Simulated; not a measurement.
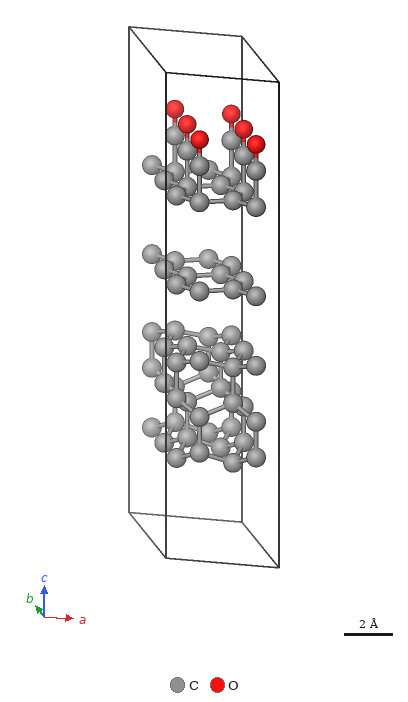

**Figure 1.** The starting structure (ball-and-stick view of the 2 × 3 repeat of the cell, with the vacuum cut short, seen slightly off an axis). An atom can appear more than once, as a periodic image. Near neighbours in the periodic cell (some may lie outside the picture): C has 3 C at 1.44 to 1.53 Å; C has 4 C at 1.44 to 1.58 Å; C has 1 C at 1.58 Å and 1 O at 1.15 Å; O has 1 C at 1.15 Å.

Geometry relaxation, with input and output: C₁₁O (part 1 of 3)

- system: C₁₁O (slab, 12 atoms in the cell)
- method: DFT PBEsol, scalar-relativistic, plane waves, PAW, no spin polarisation

The structure derives from an entry of the Crystallography Open Database. The input holds or restrains some coordinates. It belongs to a series of runs on one base structure; here: CO put at a top C site.

### Log
```
Engine: dft, x86_64-unknown-linux-gnu
Pseudopotentials: kind: paw
Pseudopotential: C, paw, valence charge 4, recommended cutoff 420 eV (normal), C.paw
Pseudopotential: O, paw, valence charge 6, recommended cutoff 420 eV (normal), O.paw
Functional definition: PBEsol
  exchange = pbesol_x
  correlation = pbesol_c
Crystal: 12 atoms, lattice volume = 156.787 Å³
Basis set: ecut = 420 eV, 3031 PW (Γ), exchange–correlation on 36×36×400 points (8 copies of the dense FFT grid, shifted against one another)
Bands: 37, of which v1, the nominal top of the filled ones, is band 25 counted from 1 (24 counted from 0)
Symmetry: 6 space group operations
Space group: P3m1 (ITA 156), of the structure as read, at distance tolerance 5.4e-5 Å
k-points: 19 of 144 (time reversal used)
Non-local potential: C, projectors of the file, l = 0: 2, l = 1: 2, l = 2: 1
Non-local potential: O, projectors of the file, l = 0: 2, l = 1: 2, l = 2: 1
PAW form: soft (Blöchl's): semilocal exchange-correlation on the pseudo side does not see the compensation charge
PAW frozen core: C, regenerated for the run's functional, and the local potential with it (the file was generated under x = pbe(κ = 0.804, μ = 0.2195149727645171), c = pbe(β = 0.06672455060314922))
PAW frozen core: O, regenerated for the run's functional, and the local potential with it (the file was generated under x = pbe(κ = 0.804, μ = 0.2195149727645171), c = pbe(β = 0.06672455060314922))
PAW one-centre angular grid: C, 110 points (default); XC on 64 Gauss nodes
PAW one-centre angular grid: O, 110 points (default); XC on 64 Gauss nodes
Initial density: superposition of atomic densities (neutral atoms: chi_scale 0, normalization atom), corrected by the library's trained network
Initial wavefunctions: pseudopotential atomic-orbital guess
Functional: x = pbesol(κ = 0.804, μ = 0.12345679012345678), c = pbesol(β = 0.046)
SCF iter   1: F=—  HF=-3265.031713 eV  |F-HF|=—  |Δ(HF+E_count)|=         —  Δρ=3.43e-2  dr2=3.88e1  ethr=1.77e-3  p=-0.031 e·Å  D=-3.58e-2 V/Å  ΔV_dip=1.04 eV  dr2_dipole=2.06e1  V_vac-E_F(+/−)=7.70/6.67 eV  ⟨swp⟩=8.7  Hψ=4280  notcnv=0  defer=33
efield: sawtooth ramp at fractional position 0.0175 (placed from the atoms, in the widest stretch of the axis that holds none; the zero of the levels goes with the place), width 0.0400; the density the first Hamiltonian is built on has a dipole p = -0.031 e·Å; the dipole correction subtracts the counter field D = -3.58e-2 V/Å, which shifts the + side's vacuum level by +1.04 eV against the − side's; the planar-averaged density in the ramp window peaks in size at 2.1e-4 e/Å³
preconditioner: auto → LDOS  [metal: Δε(μ)=0.032 eV  Ē_g=15.361 eV  σ=0.050 eV  W_gap=0.33  n_scr=20 (ndim 8)  ℏωp=21.0 eV  f_vac=0.422  D(μ)=5.14/eV (n_scr^D=22)  β→1.0]
SCF iter   2: F=—  HF=-3264.310083 eV  |F-HF|=—  |Δ(HF+E_count)|=   7.22e-1  Δρ=1.97e-2  dr2=5.40e0  ethr=1.77e-3  p=0.015 e·Å  D=1.68e-2 V/Å  ΔV_dip=-0.49 eV  dr2_dipole=1.31e0  V_vac-E_F(+/−)=5.71/6.20 eV  ⟨swp⟩=2.5  Hψ=1280  notcnv=0  defer=104
SCF iter   3: F=—  HF=-3264.824615 eV  |F-HF|=—  |Δ(HF+E_count)|=   5.15e-1  Δρ=3.99e-2  dr2=3.10e1  ethr=1.77e-3  p=0.028 e·Å  D=3.26e-2 V/Å  ΔV_dip=-0.95 eV  dr2_dipole=8.54e0  V_vac-E_F(+/−)=6.05/7.00 eV  ⟨swp⟩=2.5  Hψ=1235  notcnv=0  defer=109  recentre
SCF iter   4: F=—  HF=-3264.247798 eV  |F-HF|=—  |Δ(HF+E_count)|=   5.77e-1  Δρ=7.56e-3  dr2=8.33e-1  ethr=1.77e-3  p=0.011 e·Å  D=1.25e-2 V/Å  ΔV_dip=-0.36 eV  dr2_dipole=1.78e-1  V_vac-E_F(+/−)=5.76/6.12 eV  ⟨swp⟩=2.2  Hψ=1080  notcnv=0  defer=111
SCF iter   5: F=—  HF=-3264.243906 eV  |F-HF|=—  |Δ(HF+E_count)|=   3.89e-3  Δρ=2.91e-3  dr2=8.47e-2  ethr=1.67e-3  p=0.018 e·Å  D=2.04e-2 V/Å  ΔV_dip=-0.59 eV  dr2_dipole=8.21e-2  V_vac-E_F(+/−)=5.56/6.16 eV  ⟨swp⟩=1.2  Hψ=725  notcnv=0  defer=110
SCF iter   6: F=—  HF=-3264.242868 eV  |F-HF|=—  |Δ(HF+E_count)|=   1.04e-3  Δρ=1.23e-3  dr2=2.46e-2  ethr=1.69e-4  p=0.013 e·Å  D=1.55e-2 V/Å  ΔV_dip=-0.45 eV  dr2_dipole=1.44e-2  V_vac-E_F(+/−)=5.68/6.13 eV  ⟨swp⟩=2.4  Hψ=912  notcnv=0  defer=109
SCF iter   7: F=—  HF=-3264.242852 eV  |F-HF|=—  |Δ(HF+E_count)|=   1.56e-5  Δρ=5.97e-4  dr2=4.43e-3  ethr=4.92e-5  p=0.013 e·Å  D=1.48e-2 V/Å  ΔV_dip=-0.43 eV  dr2_dipole=8.25e-5  V_vac-E_F(+/−)=5.68/6.11 eV  ⟨swp⟩=2.1  Hψ=703  notcnv=0  defer=108
SCF iter   8: F=—  HF=-3264.242889 eV  |F-HF|=—  |Δ(HF+E_count)|=   3.66e-5  Δρ=8.47e-4  dr2=1.40e-2  ethr=8.87e-6  p=0.013 e·Å  D=1.48e-2 V/Å  ΔV_dip=-0.43 eV  dr2_dipole=7.07e-3  V_vac-E_F(+/−)=5.68/6.11 eV  ⟨swp⟩=2.2  Hψ=779  notcnv=0  defer=108
SCF iter   9: F=—  HF=-3264.242854 eV  |F-HF|=—  |Δ(HF+E_count)|=   3.51e-5  Δρ=2.05e-4  dr2=6.51e-4  ethr=8.87e-6  p=0.012 e·Å  D=1.39e-2 V/Å  ΔV_dip=-0.40 eV  dr2_dipole=3.96e-4  V_vac-E_F(+/−)=5.70/6.10 eV  ⟨swp⟩=1.4  Hψ=640  notcnv=0  defer=108
SCF iter  10: F=—  HF=-3264.242846 eV  |F-HF|=—  |Δ(HF+E_count)|=   7.35e-6  Δρ=4.89e-5  dr2=5.02e-5  ethr=1.30e-6  p=0.012 e·Å  D=1.35e-2 V/Å  ΔV_dip=-0.39 eV  dr2_dipole=6.30e-6  V_vac-E_F(+/−)=5.70/6.09 eV  ⟨swp⟩=1.7  Hψ=695  notcnv=0  defer=108
SCF iter  11: F=-3264.242847 eV  HF=-3264.242849 eV  |F-HF|=1.98e-6  |Δ(HF+E_count)|=   2.50e-6  Δρ=1.89e-5  dr2=2.62e-6  ethr=4.50e-8  p=0.012 e·Å  D=1.34e-2 V/Å  ΔV_dip=-0.39 eV  dr2_dipole=6.44e-8  V_vac-E_F(+/−)=5.70/6.09 eV  ⟨swp⟩=27.6  Hψ=7957  notcnv=0
SCF 1 converged in 11 iterations: F = -3264.242847 eV  dr2 = 2.62e-6
  greatest PAW one-centre occupation: 0.896 electrons in one spin orbital (limit 2), on the O atom at site 11 (counted from 0), in its partial waves of l = 0
relax step   1: F+E_penalty+E_count = -3264.24284689 eV  Δ(F+E_penalty+E_count) = +0.000e0 eV  max|allowed force component| = 4.720e0 eV/Å  Δτ_max = 0.0000 Å  (11 SCF iters, dr2 threshold 2.25e-5 eV, accepted)
Initial density: handed on by an earlier stage of this run
Initial wavefunctions: those handed on with the density
iter 1 solved again at ethr=9.28e-4 eV; its pass at ethr=3.10e-3 eV (dr2=4.64e-1 eV) is discarded
SCF iter   1: F=—  HF=-3264.964997 eV  |F-HF|=—  |Δ(HF+E_count)|=         —  Δρ=1.17e-2  dr2=4.74e-1  ethr=9.28e-4  p=0.012 e·Å  D=1.34e-2 V/Å  ΔV_dip=-0.39 eV  dr2_dipole=3.26e-2  V_vac-E_F(+/−)=5.70/6.09 eV  ⟨swp⟩=1.0  Hψ=3015  notcnv=0  defer=61
efield: sawtooth ramp at fractional position 0.0175 (handed on by an earlier solve), width 0.0400; the density the first Hamiltonian is built on has a dipole p = 0.012 e·Å; the dipole correction subtracts the counter field D = 1.34e-2 V/Å, which shifts the + side's vacuum level by -0.39 eV against the − side's; the planar-averaged density in the ramp window peaks in size at 2.9e-6 e/Å³
preconditioner: auto → LDOS  [insulator: Δε(μ)=0.051 eV  Ē_g=15.258 eV  σ=0.050 eV  W_gap=0.52  n_scr=20 (ndim 8)  ℏωp=21.0 eV  f_vac=0.416  D(μ)=1.54/eV (n_scr^D=12)  ε∞_Penn≈2.9  β→1.0]
SCF iter   2: F=—  HF=-3265.666518 eV  |F-HF|=—  |Δ(HF+E_count)|=   7.02e-1  Δρ=3.24e-2  dr2=1.02e1  ethr=9.28e-4  p=0.033 e·Å  D=3.75e-2 V/Å  ΔV_dip=-1.09 eV  dr2_dipole=8.83e-3  V_vac-E_F(+/−)=4.94/6.03 eV  ⟨swp⟩=4.5  Hψ=1734  notcnv=0  defer=73  recentre
SCF iter   3: F=—  HF=-3264.914319 eV  |F-HF|=—  |Δ(HF+E_count)|=   7.52e-1  Δρ=6.18e-3  dr2=9.72e-2  ethr=9.28e-4  p=0.013 e·Å  D=1.49e-2 V/Å  ΔV_dip=-0.43 eV  dr2_dipole=1.16e-3  V_vac-E_F(+/−)=5.66/6.10 eV  ⟨swp⟩=3.7  Hψ=1577  notcnv=0  defer=74
SCF iter   4: F=—  HF=-3264.899327 eV  |F-HF|=—  |Δ(HF+E_count)|=   1.50e-2  Δρ=8.65e-4  dr2=9.08e-3  ethr=1.94e-4  p=0.013 e·Å  D=1.55e-2 V/Å  ΔV_dip=-0.45 eV  dr2_dipole=7.40e-3  V_vac-E_F(+/−)=5.65/6.10 eV  ⟨swp⟩=2.4  Hψ=1131  notcnv=0  defer=84
SCF iter   5: F=—  HF=-3264.899492 eV  |F-HF|=—  |Δ(HF+E_count)|=   1.65e-4  Δρ=8.91e-4  dr2=4.51e-3  ethr=1.82e-5  p=0.013 e·Å  D=1.46e-2 V/Å  ΔV_dip=-0.42 eV  dr2_dipole=7.04e-7  V_vac-E_F(+/−)=5.67/6.09 eV  ⟨swp⟩=2.0  Hψ=921  notcnv=0  defer=84
SCF iter   6: F=—  HF=-3264.899176 eV  |F-HF|=—  |Δ(HF+E_count)|=   3.16e-4  Δρ=3.06e-4  dr2=1.91e-3  ethr=9.02e-6  p=0.013 e·Å  D=1.47e-2 V/Å  ΔV_dip=-0.43 eV  dr2_dipole=1.16e-3  V_vac-E_F(+/−)=5.67/6.09 eV  ⟨swp⟩=2.0  Hψ=856  notcnv=0  defer=84
SCF iter   7: F=—  HF=-3264.899160 eV  |F-HF|=—  |Δ(HF+E_count)|=   1.61e-5  Δρ=1.10e-4  dr2=2.96e-4  ethr=3.83e-6  p=0.013 e·Å  D=1.47e-2 V/Å  ΔV_dip=-0.43 eV  dr2_dipole=1.95e-4  V_vac-E_F(+/−)=5.67/6.09 eV  ⟨swp⟩=1.1  Hψ=603  notcnv=0  defer=84
SCF iter   8: F=-3264.899017 eV  HF=-3264.899154 eV  |F-HF|=1.37e-4  |Δ(HF+E_count)|=   5.95e-6  Δρ=5.70e-5  dr2=8.32e-5  ethr=2.00e-7  p=0.013 e·Å  D=1.47e-2 V/Å  ΔV_dip=-0.43 eV  dr2_dipole=6.06e-5  V_vac-E_F(+/−)=5.67/6.09 eV  ⟨swp⟩=25.8  Hψ=8074  notcnv=0
SCF iter   9: F=-3264.899147 eV  HF=-3264.899155 eV  |F-HF|=8.30e-6  |Δ(HF+E_count)|=   8.06e-7  Δρ=2.43e-5  dr2=6.02e-6  ethr=1.66e-7  p=0.013 e·Å  D=1.46e-2 V/Å  ΔV_dip=-0.42 eV  dr2_dipole=3.84e-6  V_vac-E_F(+/−)=5.67/6.09 eV  ⟨swp⟩=17.1  Hψ=6386  notcnv=0
SCF 2 converged in 9 iterations: F = -3264.899147 eV  dr2 = 6.02e-6
  greatest PAW one-centre occupation: 0.894 electrons in one spin orbital (limit 2), on the O atom at site 11 (counted from 0), in its partial waves of l = 0
relax step   2: F+E_penalty+E_count = -3264.89914683 eV  Δ(F+E_penalty+E_count) = -6.563e-1 eV  max|allowed force component| = 2.568e0 eV/Å  Δτ_max = 0.1515 Å  (9 SCF iters, dr2 threshold 1.00e-4 eV, accepted)
[... from here on the SCF iterations and repeated set-up lines of each step are left out, up to the last step ...]
SCF 3 converged in 10 iterations: F = -3265.079585 eV  dr2 = 6.20e-6
relax step   3: F+E_penalty+E_count = -3265.07958501 eV  Δ(F+E_penalty+E_count) = -1.804e-1 eV  max|allowed force component| = 4.755e0 eV/Å  Δτ_max = 0.1437 Å  (10 SCF iters, dr2 threshold 1.00e-4 eV, accepted)
SCF 4 converged in 14 iterations: F = -3265.246988 eV  dr2 = 1.32e-5
relax step   4: F+E_penalty+E_count = -3265.24698842 eV  Δ(F+E_penalty+E_count) = -1.674e-1 eV  max|allowed force component| = 1.792e0 eV/Å  Δτ_max = 0.0846 Å  (14 SCF iters, dr2 threshold 1.00e-4 eV, accepted)
SCF 5 converged in 11 iterations: F = -3265.714630 eV  dr2 = 4.21e-5
relax step   5: F+E_penalty+E_count = -3265.71462978 eV  Δ(F+E_penalty+E_count) = -4.676e-1 eV  max|allowed force component| = 1.935e0 eV/Å  Δτ_max = 0.1960 Å  (11 SCF iters, dr2 threshold 1.00e-4 eV, accepted)
SCF 6 converged in 8 iterations: F = -3266.108148 eV  dr2 = 1.31e-6
relax step   6: F+E_penalty+E_count = -3266.10814785 eV  Δ(F+E_penalty+E_count) = -3.935e-1 eV  max|allowed force component| = 2.131e0 eV/Å  Δτ_max = 0.1959 Å  (8 SCF iters, dr2 threshold 1.00e-4 eV, accepted)
SCF 7 converged in 11 iterations: F = -3266.374978 eV  dr2 = 2.18e-5
relax step   7: F+E_penalty+E_count = -3266.37497757 eV  Δ(F+E_penalty+E_count) = -2.668e-1 eV  max|allowed force component| = 1.984e0 eV/Å  Δτ_max = 0.1958 Å  (11 SCF iters, dr2 threshold 1.00e-4 eV, accepted)
SCF 8 converged in 7 iterations: F = -3266.479030 eV  dr2 = 1.83e-5
relax step   8: F+E_penalty+E_count = -3266.47903006 eV  Δ(F+E_penalty+E_count) = -1.041e-1 eV  max|allowed force component| = 6.992e-1 eV/Å  Δτ_max = 0.2000 Å  (7 SCF iters, dr2 threshold 1.00e-4 eV, accepted)
SCF 9 converged in 8 iterations: F = -3266.525847 eV  dr2 = 1.98e-5
relax step   9: F+E_penalty+E_count = -3266.52584698 eV  Δ(F+E_penalty+E_count) = -4.682e-2 eV  max|allowed force component| = 2.651e-1 eV/Å  Δτ_max = 0.1923 Å  (8 SCF iters, dr2 threshold 6.07e-5 eV, accepted)
SCF 10 converged in 10 iterations: F = -3266.545957 eV  dr2 = 4.71e-7
relax step  10: F+E_penalty+E_count = -3266.54595713 eV  Δ(F+E_penalty+E_count) = -2.011e-2 eV  max|allowed force component| = 7.764e-2 eV/Å  Δτ_max = 0.2000 Å  (10 SCF iters, dr2 threshold 8.73e-6 eV, accepted)
SCF 11 converged in 11 iterations: F = -3266.557062 eV  dr2 = 4.74e-8
relax step  11: F+E_penalty+E_count = -3266.55706160 eV  Δ(F+E_penalty+E_count) = -1.110e-2 eV  max|allowed force component| = 1.567e-1 eV/Å  Δτ_max = 0.1948 Å  (11 SCF iters, accepted)
SCF 12 converged in 11 iterations: F = -3266.562745 eV  dr2 = 4.67e-8
relax step  12: F+E_penalty+E_count = -3266.56274509 eV  Δ(F+E_penalty+E_count) = -5.683e-3 eV  max|allowed force component| = 6.703e-1 eV/Å  Δτ_max = 0.1954 Å  (11 SCF iters, dr2 threshold 2.11e-6 eV, accepted)
SCF 13 converged in 8 iterations: F = -3266.569468 eV  dr2 = 2.58e-6
relax step  13: F+E_penalty+E_count = -3266.56946831 eV  Δ(F+E_penalty+E_count) = -6.723e-3 eV  max|allowed force component| = 2.361e-1 eV/Å  Δτ_max = 0.1943 Å  (8 SCF iters, dr2 threshold 1.00e-4 eV, accepted)
SCF 14 converged in 9 iterations: F = -3266.572418 eV  dr2 = 1.10e-6
relax step  14: F+E_penalty+E_count = -3266.57241822 eV  Δ(F+E_penalty+E_count) = -2.950e-3 eV  max|allowed force component| = 5.486e-2 eV/Å  Δτ_max = 0.1969 Å  (9 SCF iters, dr2 threshold 6.92e-6 eV, accepted)
SCF 15 converged in 12 iterations: F = -3266.573798 eV  dr2 = 7.71e-10
relax step  15: F+E_penalty+E_count = -3266.57379808 eV  Δ(F+E_penalty+E_count) = -1.380e-3 eV  max|allowed force component| = 4.188e-2 eV/Å  Δτ_max = 0.1968 Å  (12 SCF iters, accepted)
SCF 16 converged in 11 iterations: F = -3266.574123 eV  dr2 = 5.89e-10
relax step  16: F+E_penalty+E_count = -3266.57412287 eV  Δ(F+E_penalty+E_count) = -3.248e-4 eV  max|allowed force component| = 2.302e-2 eV/Å  Δτ_max = 0.0917 Å  (11 SCF iters, accepted)
SCF iter   1: F=—  HF=-3266.582645 eV  |F-HF|=—  |Δ(HF+E_count)|=         —  Δρ=6.32e-3  dr2=3.23e-2  ethr=5.91e-4  p=0.010 e·Å  D=1.13e-2 V/Å  ΔV_dip=-0.33 eV  dr2_dipole=3.30e-3  V_vac-E_F(+/−)=5.77/6.09 eV  ⟨swp⟩=3.5  Hψ=1756  notcnv=0  defer=75
efield: sawtooth ramp at fractional position 0.0175 (handed on by an earlier solve), width 0.0400; the density the first Hamiltonian is built on has a dipole p = 0.010 e·Å; the dipole correction subtracts the counter field D = 1.13e-2 V/Å, which shifts the + side's vacuum level by -0.33 eV against the − side's; the planar-averaged density in the ramp window peaks in size at 4.9e-6 e/Å³
preconditioner: auto → LDOS  [metal: Δε(μ)=0.041 eV  Ē_g=15.066 eV  σ=0.050 eV  W_gap=0.44  n_scr=20 (ndim 8)  ℏωp=21.0 eV  f_vac=0.373  D(μ)=1.85/eV (n_scr^D=12)  β→1.0]
SCF iter   2: F=—  HF=-3266.582637 eV  |F-HF|=—  |Δ(HF+E_count)|=   7.74e-6  Δρ=2.90e-3  dr2=3.23e-2  ethr=6.46e-5  p=0.009 e·Å  D=1.06e-2 V/Å  ΔV_dip=-0.31 eV  dr2_dipole=3.56e-4  V_vac-E_F(+/−)=5.79/6.09 eV  ⟨swp⟩=3.0  Hψ=1570  notcnv=0  defer=85
SCF iter   3: F=—  HF=-3266.574488 eV  |F-HF|=—  |Δ(HF+E_count)|=   8.15e-3  Δρ=6.12e-4  dr2=3.02e-3  ethr=6.46e-5  p=0.010 e·Å  D=1.10e-2 V/Å  ΔV_dip=-0.32 eV  dr2_dipole=8.51e-5  V_vac-E_F(+/−)=5.77/6.09 eV  ⟨swp⟩=2.8  Hψ=1096  notcnv=0  defer=85
SCF iter   4: F=—  HF=-3266.574226 eV  |F-HF|=—  |Δ(HF+E_count)|=   2.62e-4  Δρ=2.90e-4  dr2=8.26e-4  ethr=6.03e-6  p=0.010 e·Å  D=1.12e-2 V/Å  ΔV_dip=-0.32 eV  dr2_dipole=6.13e-4  V_vac-E_F(+/−)=5.77/6.09 eV  ⟨swp⟩=2.0  Hψ=818  notcnv=0  defer=85
SCF iter   5: F=—  HF=-3266.574202 eV  |F-HF|=—  |Δ(HF+E_count)|=   2.42e-5  Δρ=8.51e-5  dr2=6.90e-5  ethr=1.65e-6  p=0.010 e·Å  D=1.11e-2 V/Å  ΔV_dip=-0.32 eV  dr2_dipole=2.51e-5  V_vac-E_F(+/−)=5.77/6.09 eV  ⟨swp⟩=1.2  Hψ=601  notcnv=0  defer=85
SCF iter   6: F=—  HF=-3266.574193 eV  |F-HF|=—  |Δ(HF+E_count)|=   8.85e-6  Δρ=4.52e-5  dr2=3.41e-5  ethr=1.38e-7  p=0.010 e·Å  D=1.12e-2 V/Å  ΔV_dip=-0.32 eV  dr2_dipole=2.14e-5  V_vac-E_F(+/−)=5.77/6.09 eV  ⟨swp⟩=1.9  Hψ=825  notcnv=0  defer=85
SCF iter   7: F=—  HF=-3266.574193 eV  |F-HF|=—  |Δ(HF+E_count)|=   1.25e-7  Δρ=1.14e-5  dr2=8.30e-7  ethr=6.83e-8  p=0.010 e·Å  D=1.12e-2 V/Å  ΔV_dip=-0.33 eV  dr2_dipole=2.78e-7  V_vac-E_F(+/−)=5.77/6.09 eV  ⟨swp⟩=1.1  Hψ=612  notcnv=0  defer=85
SCF iter   8: F=-3266.574193 eV  HF=-3266.574193 eV  |F-HF|=6.38e-8  |Δ(HF+E_count)|=   5.74e-8  Δρ=4.39e-6  dr2=4.35e-8  ethr=2.00e-10  p=0.010 e·Å  D=1.12e-2 V/Å  ΔV_dip=-0.33 eV  dr2_dipole=2.65e-9  V_vac-E_F(+/−)=5.77/6.09 eV  ⟨swp⟩=19.3  Hψ=6558  notcnv=0
SCF 17 converged in 8 iterations: F = -3266.574193 eV  dr2 = 4.35e-8
relax step  17: F+E_penalty+E_count = -3266.57419330 eV  Δ(F+E_penalty+E_count) = -7.043e-5 eV  max|allowed force component| = 1.053e-2 eV/Å  Δτ_max = 0.0330 Å  (8 SCF iters, accepted)
```

The PBEsol relaxation behind this (12 atoms in its input) took 2.8 min of wall time on 2 threads of AMD EPYC 7R43 (Zen 3), with a peak memory of 0.46 GiB. Command: `dft run input.yaml --threads 2 --pin off --max-ram 5120MiB --backend cpu --events-out ev --progress --plain --runs-dir out`. The host was shared, so the time is rough. The program was a development build.
